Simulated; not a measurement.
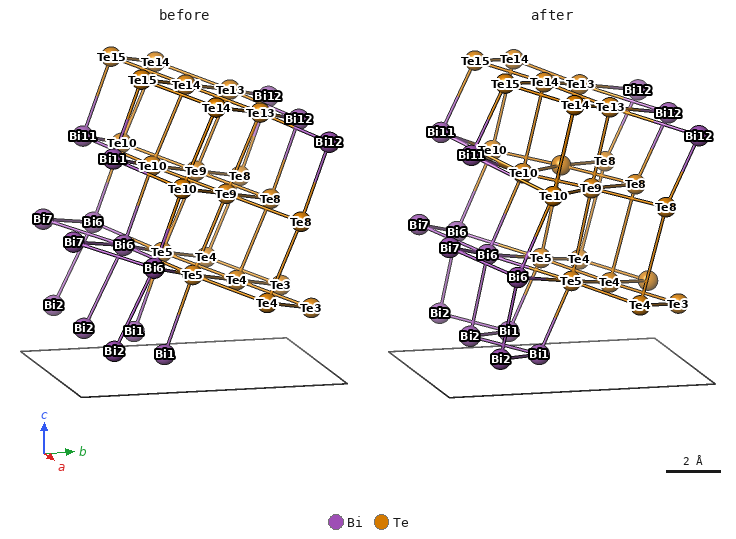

The structure of a slab of composition Bi$_{2}$Te$_{3}$ (cut from the R-3m phase) before (left) and after (right) a relaxation, at one scale.

Style: ball-and-stick. Shown: the 2 × 1 repeat of the cell, outlined in the plane, without the vacuum, slightly off an axis.

The slab is the (0 1 2) face of Bi2Te3.

These are results of DFT PBE, scalar-relativistic, plane waves, PAW, not measurements.

The input:
```yaml
crystal:
  lattice:
    - [4.4688121548, 0.0, 0.0]
    - [0.0, 10.1887524207, 0.0]
    - [0.0, 0.0, 25.4375845624]
  atoms:
    - { symbol: Bi, position: [0.5, 0.369433075, 0.2948393147] }
    - { symbol: Bi, position: [0.0, 0.1239825458, 0.3215274762] }
    - { symbol: Te, position: [0.5, 0.9218121238, 0.3527533272] }
    - { symbol: Te, position: [0.0, 0.6986161741, 0.3817747633] }
    - { symbol: Te, position: [0.5, 0.475416423, 0.4107958008] }
    - { symbol: Bi, position: [0.0, 0.273247004, 0.442021757] }
    - { symbol: Bi, position: [0.5, 0.0277964748, 0.4687099184] }
    - { symbol: Te, position: [0.0, 0.8256260528, 0.4999357695] }
    - { symbol: Te, position: [0.5, 0.6024301031, 0.5289572055] }
    - { symbol: Te, position: [0.0, 0.3792303521, 0.557978243] }
    - { symbol: Bi, position: [0.5, 0.177060933, 0.5892041992] }
    - { symbol: Bi, position: [0.0, 0.9316104038, 0.6158923607] }
    - { symbol: Te, position: [0.5, 0.7294399819, 0.6471182118] }
    - { symbol: Te, position: [0.0, 0.5062440322, 0.6761396478] }
    - { symbol: Te, position: [0.5, 0.2830442811, 0.7051606853] }
basis:
  ecutwfc: 420
kpoints:
  mp_grid: { grid: [8, 4, 1] }
hamiltonian:
  xc: pbe
scf:
  occupations: { method: gaussian, width: 0.1 }
output:
  forces: true
  eigenvalues: true
  write_density: true
  write_potential: true
  elf: true
  volumetric_format: npy
relax:
  adjacent_minimum: "off"
  f_tol: 0.02
  max_steps: 60
efield:
  axis: 3
  dipole_correction: true
  ramp_width: 0.04
```

Launched with:
```bash
dft run input.yaml --threads 8 --pin off --max-ram 15360MiB --backend cpu --events-out ev --progress --plain --runs-dir out
```

**What changed between the two?**

After 8 accepted moves (9 points after the start) the energy has fallen by 1.688 eV per cell of the calculation. The largest force component goes from 1.3 to 0.0095 eV/Å. The line search rejected the trial step at point 7 of the run, counted from 0. The atom that moves furthest relative to the structure's centre is Bi2 (0.77 Å at 64° to the normal (−c side)). By element the largest moves are Bi 0.77 Å, Te 0.73 Å. The lattice vectors keep their values. Near-neighbour distances that change, for instance: Bi2–Te3 3.141 → 3.802 Å, Bi12–Te13 3.141 → 3.685 Å, Te4–Te8 3.272 → 3.794 Å, Te10–Bi11 3.141 → 3.605 Å. Bond angles that change, for instance: Bi2–Bi6–Bi7 81.5° → 96.5°, Bi6–Te5–Bi6 90.7° → 78.7°, Te5–Bi6–Te5 90.7° → 78.7°. Cost: 6.6 min on 8 threads of Arm Neoverse V2, with other jobs on the host, peak memory 6.2 GiB.
